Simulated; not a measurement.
## Mg12H3CO12F: geometry relaxation (part 3 of 3)

The same run, continued: Mg12H3CO12F (slab, 29 atoms in the cell); DFT PBE, scalar-relativistic, plane waves, PAW, no spin polarisation; cutoff 420 eV, 3×3×1 k-mesh, Gaussian smearing of 0.05 eV. The structure derives from an entry of the Crystallography Open Database. The input holds or restrains some coordinates. Forces given for the steps count only the free coordinates. It belongs to a series of runs on one base structure; here: 1 CH3F a cell, flat, over a bridge Mg-Mg site.

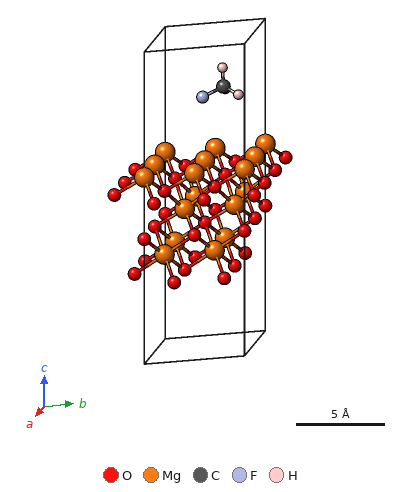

The geometry at step 15 of the log (ball-and-stick view of the cell of the calculation, with the vacuum cut short, seen slightly off an axis; bonded neighbours outside the cell are drawn too).

Output, continued:
```
  k-point 1: bands = ["-77.6392", "-77.6169", "-77.6101", "-77.6091", "-76.6596", "-76.6549", "-76.6519", "-76.6510", "-74.7460", "-74.7435", "-74.7422", "-74.7422", "-44.4147", "-44.4099", "-44.3978", "-44.3875", "-44.3814", "-44.3747", "-44.3669", "-44.3656", "-44.3642", "-44.3580", "-44.3573", "-44.3563", "-43.4374", "-43.4359", "-43.4299", "-43.4275", "-43.4214", "-43.4168", "-43.4163", "-43.4085", "-43.4066", "-43.4000", "-43.3965", "-43.3898", "-41.5289", "-41.5289", "-41.5223", "-41.5017", "-41.5000", "-41.4999", "-41.4961", "-41.4938", "-41.4934", "-41.4933", "-41.4893", "-41.4828", "-26.9540", "-21.1610", "-20.7452", "-20.5274", "-20.5271", "-20.1030", "-19.7556", "-19.5684", "-19.5677", "-17.0978", "-16.8177", "-16.6684", "-16.6684", "-14.4846", "-9.1804", "-8.8316", "-8.7860", "-8.2404", "-8.2398", "-8.0152", "-7.9550", "-7.5155", "-7.4985", "-7.4984", "-6.5413", "-6.5343", "-6.5337", "-6.5259", "-6.2466", "-6.2464", "-5.6056", "-5.5891", "-5.4065", "-5.4062", "-5.3821", "-5.3602", "-5.3426", "-5.2816", "-5.2807", "-5.2658", "-5.1716", "-4.6581", "-4.3409", "-3.2200", "-3.2199", "-3.0028", "-2.8618", "-2.0277", "-2.0132", "-2.0132", "-1.8690", "-1.8430", "-1.7410", "-1.7409", "-1.5362", "-1.4932", "-1.2477", "-0.2083", "-0.2053", "1.8184", "2.5003", "2.7236", "2.7550", "3.0300", "3.3818", "3.6371", "4.1517", "4.3457", "4.6179", "4.7587", "4.9429", "5.0883", "5.3018", "5.4204", "5.4898", "5.5726", "5.7649", "6.0358", "6.1859", "6.3745", "6.4714", "6.5334", "6.6881", "6.9152"]
  k-point 2: bands = ["-77.6392", "-77.6169", "-77.6101", "-77.6091", "-76.6597", "-76.6548", "-76.6522", "-76.6508", "-74.7460", "-74.7435", "-74.7423", "-74.7422", "-44.4146", "-44.4100", "-44.3978", "-44.3875", "-44.3814", "-44.3747", "-44.3668", "-44.3655", "-44.3642", "-44.3580", "-44.3575", "-44.3563", "-43.4378", "-43.4354", "-43.4300", "-43.4275", "-43.4212", "-43.4173", "-43.4159", "-43.4086", "-43.4063", "-43.4002", "-43.3967", "-43.3896", "-41.5290", "-41.5289", "-41.5223", "-41.5017", "-41.5000", "-41.4999", "-41.4961", "-41.4938", "-41.4934", "-41.4933", "-41.4893", "-41.4828", "-26.9540", "-21.1610", "-20.7452", "-20.5282", "-20.5263", "-20.1030", "-19.7556", "-19.5680", "-19.5680", "-17.0978", "-16.8177", "-16.6684", "-16.6683", "-14.4801", "-9.1971", "-8.8313", "-8.7990", "-8.2405", "-8.2400", "-8.0152", "-7.9546", "-7.5155", "-7.4987", "-7.4981", "-6.5412", "-6.5347", "-6.5336", "-6.5257", "-6.2475", "-6.2451", "-5.6054", "-5.5894", "-5.4067", "-5.4061", "-5.3808", "-5.3578", "-5.3194", "-5.2817", "-5.2803", "-5.2661", "-5.1719", "-4.6582", "-4.3410", "-3.2200", "-3.2199", "-3.0028", "-2.8618", "-2.0277", "-2.0132", "-2.0132", "-1.8690", "-1.8430", "-1.7411", "-1.7408", "-1.5372", "-1.4932", "-1.2477", "-0.2116", "-0.2020", "1.9053", "2.5656", "2.7277", "2.7447", "3.1390", "3.4194", "3.7490", "4.0340", "4.2800", "4.4067", "4.7538", "4.9984", "5.0775", "5.2763", "5.3993", "5.4863", "5.6589", "5.7650", "5.9317", "6.2400", "6.4204", "6.4663", "6.5399", "6.6799", "6.8691"]
  k-point 4: bands = ["-77.6392", "-77.6167", "-77.6108", "-77.6085", "-76.6597", "-76.6543", "-76.6528", "-76.6505", "-74.7460", "-74.7435", "-74.7423", "-74.7422", "-44.4158", "-44.4093", "-44.3964", "-44.3875", "-44.3810", "-44.3735", "-44.3688", "-44.3682", "-44.3640", "-44.3592", "-44.3554", "-44.3552", "-43.4385", "-43.4346", "-43.4300", "-43.4276", "-43.4205", "-43.4185", "-43.4153", "-43.4089", "-43.4056", "-43.4006", "-43.3973", "-43.3891", "-41.5289", "-41.5289", "-41.5223", "-41.5017", "-41.5000", "-41.4999", "-41.4961", "-41.4938", "-41.4934", "-41.4933", "-41.4893", "-41.4828", "-26.9540", "-21.1610", "-20.7452", "-20.5279", "-20.5266", "-20.1030", "-19.7556", "-19.5684", "-19.5676", "-17.0978", "-16.8177", "-16.6684", "-16.6683", "-14.4868", "-9.1759", "-8.8317", "-8.7863", "-8.2416", "-8.2389", "-8.0154", "-7.9546", "-7.5157", "-7.4984", "-7.4983", "-6.5412", "-6.5348", "-6.5334", "-6.5260", "-6.2478", "-6.2447", "-5.6054", "-5.5894", "-5.4069", "-5.4057", "-5.3835", "-5.3590", "-5.3197", "-5.2817", "-5.2803", "-5.2662", "-5.1714", "-4.6582", "-4.3410", "-3.2200", "-3.2199", "-3.0028", "-2.8620", "-2.0277", "-2.0132", "-2.0132", "-1.8690", "-1.8430", "-1.7411", "-1.7409", "-1.5368", "-1.4932", "-1.2477", "-0.2156", "-0.2002", "1.7390", "2.4615", "2.7260", "2.7383", "2.9491", "3.3504", "3.5881", "4.0564", "4.4494", "4.7227", "4.8620", "4.9660", "5.0828", "5.3322", "5.3917", "5.4952", "5.5692", "5.7721", "5.9434", "6.1791", "6.4151", "6.4639", "6.5126", "6.6294", "6.8377"]
--- Relaxed structure (22 steps of the walk, 22 accepted, 0 SCFs on fresh bases) ---
  F+E_penalty+E_count = -31015.08993546 eV   max|allowed force component| = 2.248e-2 eV/Å
  atoms:
    - { symbol: O, position: [0.16666666670000002, 0.3333333332999999, 0.30896503499999994] }
    - { symbol: O, position: [0.1666666667, 0.8333333332999999, 0.30896503499999994] }
    - { symbol: O, position: [0.6666666666999999, 0.3333333332999999, 0.30896503499999994] }
    - { symbol: O, position: [0.6666666666999999, 0.8333333332999999, 0.30896503499999994] }
    - { symbol: Mg, position: [0.3333333333, 0.16666666669999997, 0.35639037659999995] }
    - { symbol: Mg, position: [0.3333333333, 0.6666666666999999, 0.35639037659999995] }
    - { symbol: Mg, position: [0.8333333332999999, 0.16666666669999997, 0.35639037659999995] }
    - { symbol: Mg, position: [0.8333333333, 0.6666666666999999, 0.35639037659999995] }
    - { symbol: O, position: [0.5, 0.49999999999999994, 0.40381571819999995] }
    - { symbol: O, position: [0.5, 0.0, 0.40381571819999995] }
    - { symbol: O, position: [0.0, 0.49999999999999994, 0.40381571819999995] }
    - { symbol: O, position: [0.0, 0.0, 0.40381571819999995] }
    - { symbol: Mg, position: [0.6666906466535781, 0.33337650352721704, 0.4469677376987613] }
    - { symbol: Mg, position: [0.6666848578975733, 0.8332970426837745, 0.44696540527436884] }
    - { symbol: Mg, position: [0.16667152933788382, 0.3333370962498927, 0.4469781516508732] }
    - { symbol: Mg, position: [0.166619422836506, 0.8333034188594917, 0.4469516239697656] }
    - { symbol: O, position: [0.8332054182272073, 0.6665477887983873, 0.5001753479363392] }
    - { symbol: O, position: [0.8333726884668196, 0.1666230400353414, 0.5000471319401993] }
    - { symbol: O, position: [0.33334492632984486, 0.666476516388737, 0.5001480510714095] }
    - { symbol: O, position: [0.33332105966296305, 0.1667170622270663, 0.5002909826051816] }
    - { symbol: Mg, position: [2.5723231711599626e-5, 0.49987834521575497, 0.54360800055048] }
    - { symbol: Mg, position: [-0.00022923874843441128, -0.0001017465600216523, 0.5437469829144946] }
    - { symbol: Mg, position: [0.500009784188029, 0.5000644083277506, 0.5438826119820972] }
    - { symbol: Mg, position: [0.5001089269478929, -0.00020857142478417176, 0.5436003935329569] }
    - { symbol: C, position: [0.41868344066475427, 0.6753588973992252, 0.7118996169866021] }
    - { symbol: F, position: [0.47695256993860935, 0.4833977268825536, 0.6994894674327443] }
    - { symbol: H, position: [0.5701649555465029, 0.8592059531169352, 0.696395140536541] }
    - { symbol: H, position: [0.23303203189076155, 0.6259167122429633, 0.6944563296324557] }
    - { symbol: H, position: [0.40889031936963044, 0.6859542750591842, 0.7541278939915119] }
```

Trajectory as extended XYZ (Å, eV, eV/Å), 4 of the 22 frames kept, from step=1 to step=22:
```
29
Lattice="6.0158 0.0000 0.0000 -3.0079 5.2099 0.0000 0.0000 0.0000 25.8929" Properties=species:S:1:pos:R:3:forces:R:3 step=1 energy=-31014.06742
O     0.0000    1.7366    8.0000   -0.0013   0.0018   1.5082
O    -1.5040    4.3416    8.0000    0.0041  -0.0014   1.5133
O     3.0079    1.7366    8.0000   -0.0004  -0.0027   1.5378
O     1.5040    4.3416    8.0000   -0.0049  -0.0016   1.5259
Mg    1.5040    0.8683    9.2280   -0.0203  -0.0044  -2.9355
Mg    0.0000    3.4733    9.2280   -0.0052  -0.0095  -2.9477
Mg    4.5119    0.8683    9.2280    0.0214   0.0023  -2.9315
Mg    3.0079    3.4733    9.2280    0.0064   0.0146  -2.9265
O     1.5040    2.6049   10.4560   -0.0521   0.0085   1.4666
O     3.0079    0.0000   10.4560   -0.0146  -0.0464   1.4881
O    -1.5040    2.6049   10.4560    0.0489   0.0234   1.4568
O     0.0000    0.0000   10.4560    0.0123   0.0099   1.4153
Mg    3.0079    1.7366   11.5734    0.0373   0.0530  -0.0164
Mg    1.5040    4.3416   11.5734    0.1689   0.0678  -0.0886
Mg    0.0000    1.7366   11.5734   -0.0365  -0.1404  -0.1348
Mg   -1.5040    4.3416   11.5734   -0.1653   0.0244  -0.1150
O     3.0079    3.4733   12.9502   -0.0486  -0.0265  -0.2837
O     4.5119    0.8683   12.9502    0.0599   0.0189  -0.1795
O     0.0000    3.4733   12.9502    0.0416  -0.0712   0.7770
O     1.5040    0.8683   12.9502   -0.0622   0.0978   0.0796
Mg   -1.5040    2.6049   14.0778   -0.8696  -0.2960  -0.4777
Mg    0.0000    0.0000   14.0778   -0.0612  -0.2598  -0.0934
Mg    1.5040    2.6049   14.0778    0.8510  -0.3107  -0.5572
Mg    3.0079    0.0000   14.0778    0.0062   0.7781  -0.4950
C     0.1427    3.3550   16.5123   -0.6770   0.6427   1.2640
F     0.5115    2.0235   16.5123    0.3544  -0.7937   0.0516
H     0.7520    3.9074   15.7678    0.2775   0.2008   0.2849
H    -0.9313    3.4411   16.2484    0.0568   0.0592   0.1104
H     0.3114    3.7853   17.5208    0.0723  -0.0392  -0.2968
29
Lattice="6.0158 0.0000 0.0000 -3.0079 5.2099 0.0000 0.0000 0.0000 25.8929" Properties=species:S:1:pos:R:3:forces:R:3 step=8 energy=-31014.96642
O     0.0000    1.7366    8.0000   -0.0016  -0.0004   1.5088
O    -1.5040    4.3416    8.0000    0.0046   0.0014   1.5120
O     3.0079    1.7366    8.0000   -0.0001  -0.0055   1.5376
O     1.5040    4.3416    8.0000   -0.0056   0.0018   1.5297
Mg    1.5040    0.8683    9.2280   -0.0298  -0.0015  -2.9464
Mg    0.0000    3.4733    9.2280   -0.0086  -0.0203  -2.9328
Mg    4.5119    0.8683    9.2280    0.0295   0.0086  -2.9430
Mg    3.0079    3.4733    9.2280    0.0088   0.0136  -2.9588
O     1.5040    2.6049   10.4560   -0.1034  -0.0228   1.3951
O     3.0079    0.0000   10.4560   -0.0632  -0.0776   1.4669
O    -1.5040    2.6049   10.4560    0.0839   0.0450   1.3636
O     0.0000    0.0000   10.4560    0.0493   0.0278   1.3067
Mg    3.0075    1.7400   11.5607    0.0020  -0.0058   0.0113
Mg    1.5112    4.3414   11.5649   -0.0220  -0.0068   0.0268
Mg   -0.0023    1.7311   11.5751    0.0033   0.0166   0.0288
Mg   -1.5135    4.3401   11.5658    0.0228  -0.0036   0.0208
O     2.9968    3.4655   12.8987    0.0038   0.0047   0.0085
O     4.5165    0.8670   12.9074   -0.0144  -0.0084   0.0042
O    -0.0014    3.4585   13.0237    0.0124   0.0051  -0.0777
O     1.4908    0.8692   12.9729    0.0086   0.0043  -0.0027
Mg   -1.5530    2.5887   14.0515    0.0413   0.0305   0.0035
Mg   -0.0206   -0.0327   14.0585    0.0093  -0.0015  -0.0042
Mg    1.5349    2.6014   14.1038   -0.0466   0.0481  -0.0189
Mg    3.0221    0.0241   14.0614   -0.0228  -0.0528  -0.0045
C     0.2246    3.4658   17.3781    0.1155   0.1018   0.0766
F     0.7296    2.3912   16.5817   -0.0499   0.1147   0.1749
H     0.7393    4.3862   17.0510   -0.0893  -0.1554   0.1204
H    -0.8540    3.5486   17.1869    0.0488  -0.0217   0.0185
H     0.4324    3.2348   18.4362    0.0137  -0.0405  -0.2270
29
Lattice="6.0158 0.0000 0.0000 -3.0079 5.2099 0.0000 0.0000 0.0000 25.8929" Properties=species:S:1:pos:R:3:forces:R:3 step=15 energy=-31015.08604
O     0.0000    1.7366    8.0000   -0.0001   0.0001   1.4840
O    -1.5040    4.3416    8.0000    0.0001   0.0000   1.4814
O     3.0079    1.7366    8.0000    0.0001   0.0000   1.4804
O     1.5040    4.3416    8.0000    0.0000   0.0001   1.4826
Mg    1.5040    0.8683    9.2280    0.0030   0.0009  -2.8548
Mg    0.0000    3.4733    9.2280    0.0014   0.0015  -2.8588
Mg    4.5119    0.8683    9.2280   -0.0031  -0.0005  -2.8509
Mg    3.0079    3.4733    9.2280   -0.0016  -0.0019  -2.8527
O     1.5040    2.6049   10.4560    0.0154  -0.0022   1.3697
O     3.0079    0.0000   10.4560   -0.0032   0.0117   1.3704
O    -1.5040    2.6049   10.4560   -0.0161   0.0001   1.3726
O     0.0000    0.0000   10.4560    0.0020  -0.0070   1.3919
Mg    3.0074    1.7367   11.5754    0.0023   0.0032  -0.0159
Mg    1.5024    4.3407   11.5749    0.0134   0.0057  -0.0200
Mg    0.0005    1.7382   11.5730   -0.0037  -0.0107  -0.0100
Mg   -1.5026    4.3408   11.5729   -0.0133   0.0062  -0.0154
O     3.0061    3.4729   12.9589   -0.0002   0.0040  -0.0291
O     4.5108    0.8700   12.9494    0.0054  -0.0048  -0.0111
O     0.0008    3.4735   12.9371   -0.0019  -0.0039   0.0608
O     1.5040    0.8705   12.9520   -0.0070   0.0005   0.0157
Mg   -1.5008    2.6067   14.0742   -0.0168  -0.0008  -0.0046
Mg   -0.0010    0.0030   14.0773   -0.0083  -0.0174   0.0048
Mg    1.4991    2.6065   14.0851    0.0188   0.0072  -0.0053
Mg    3.0072   -0.0021   14.0725    0.0110   0.0056  -0.0023
C     0.4629    3.4736   18.2224   -0.1089   0.0690   0.0417
F     1.2517    2.4253   17.7396    0.0577  -0.0649  -0.0416
H     0.8993    4.4276   17.8955   -0.0019  -0.0150  -0.0076
H    -0.5551    3.3696   17.8159    0.0774   0.0047   0.0368
H     0.4475    3.4176   19.3198   -0.0229   0.0100  -0.0127
29
Lattice="6.0158 0.0000 0.0000 -3.0079 5.2099 0.0000 0.0000 0.0000 25.8929" Properties=species:S:1:pos:R:3:forces:R:3 step=22 energy=-31015.08993
O     0.0000    1.7366    8.0000    0.0000  -0.0001   1.4859
O    -1.5040    4.3416    8.0000    0.0000   0.0001   1.4849
O     3.0079    1.7366    8.0000    0.0000  -0.0001   1.4859
O     1.5040    4.3416    8.0000    0.0000   0.0001   1.4867
Mg    1.5040    0.8683    9.2280    0.0000   0.0004  -2.8639
Mg    0.0000    3.4733    9.2280   -0.0004  -0.0006  -2.8633
Mg    4.5119    0.8683    9.2280    0.0000   0.0008  -2.8627
Mg    3.0079    3.4733    9.2280    0.0004  -0.0006  -2.8646
O     1.5040    2.6049   10.4560    0.0010  -0.0035   1.3778
O     3.0079    0.0000   10.4560   -0.0050   0.0004   1.3799
O    -1.5040    2.6049   10.4560   -0.0007   0.0025   1.3754
O     0.0000    0.0000   10.4560    0.0052  -0.0005   1.3784
Mg    3.0079    1.7369   11.5733    0.0002  -0.0006   0.0021
Mg    1.5042    4.3414   11.5732   -0.0010  -0.0006   0.0030
Mg    0.0000    1.7366   11.5736   -0.0001   0.0004   0.0024
Mg   -1.5042    4.3414   11.5729    0.0011  -0.0008   0.0024
O     3.0075    3.4726   12.9510   -0.0009  -0.0010   0.0051
O     4.5123    0.8681   12.9477   -0.0018  -0.0001   0.0024
O     0.0006    3.4723   12.9503    0.0010   0.0013  -0.0071
O     1.5037    0.8686   12.9540    0.0019   0.0010  -0.0016
Mg   -1.5034    2.6043   14.0756   -0.0010  -0.0002  -0.0025
Mg   -0.0011   -0.0005   14.0792   -0.0011  -0.0008  -0.0050
Mg    1.5038    2.6053   14.0827    0.0008   0.0012  -0.0005
Mg    3.0092   -0.0011   14.0754    0.0008   0.0001  -0.0011
C     0.4873    3.5185   18.4331   -0.0005  -0.0053  -0.0048
F     1.4152    2.5184   18.1118   -0.0155   0.0225   0.0041
H     0.8456    4.4764   18.0317   -0.0010  -0.0141   0.0003
H    -0.4808    3.2609   17.9815    0.0175   0.0022   0.0099
H     0.3965    3.5737   19.5266   -0.0008  -0.0038  -0.0094
```

Key numbers:

```csv
quantity,value
outcome,converged under the restraints of the input
electrons treated,206
free energy,−31015.0899 eV
"work function, top face",4.07 eV
"work function, bottom face",10.03 eV
Fermi energy,−1.555 eV
gap on the k-point mesh,none (metallic)
final volume,811.53 Å³
work function (upper face),4.07 eV
"largest force (length of the vector) at the end, held atoms and coordinates included",2.865 eV/Å
hardware,"4 threads of Intel Xeon (Granite Rapids), 32 GiB of memory available, shared host"
wall time,4.2 min (CPU time 16 min)
peak memory,2.5 GiB
```

Notes:

Notes on the run: the exchange-correlation potential is rough where the density is thin.
